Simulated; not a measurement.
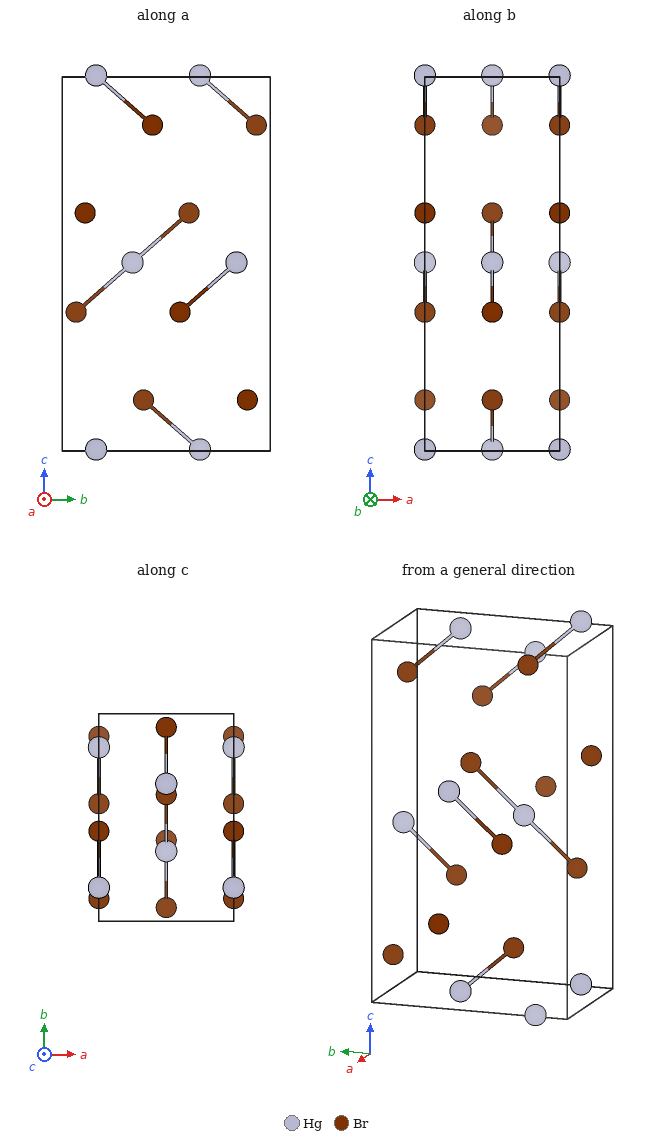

Ball-and-stick drawing of the structure, looking along the a axis, along the b axis, along the c axis and from a general direction. The parallelepiped is the conventional unit cell.

Cell constants: a = 4.49 Å, b = 6.93 Å, c = 12.47 Å, α = 90.00°, β = 90.00°, γ = 90.00°.

Q: Which compound is drawn?

A: HgBr2. The cell holds 4 Hg, 8 Br, counting shared atoms by their share.

Q: What lattice type does the structure have?

A: Base-centred orthorhombic.

Q: Space group?

A: Cmc2_1 (No. 36), with Hg on 4a, Br on 4a and Br on 4a.

The structure comes from a structure as deposited in the Crystallography Open Database. Relaxation method: DFT PBE+D3(BJ), scalar-relativistic, plane waves, PAW.

Cost: a run of the PBE+D3(BJ) cell relaxation behind this (6 atoms in its input) took 3.7 min (wall time) on one thread of Arm Neoverse V2, with a peak memory of 0.54 GiB. The host was shared with other jobs. The program was a development build.
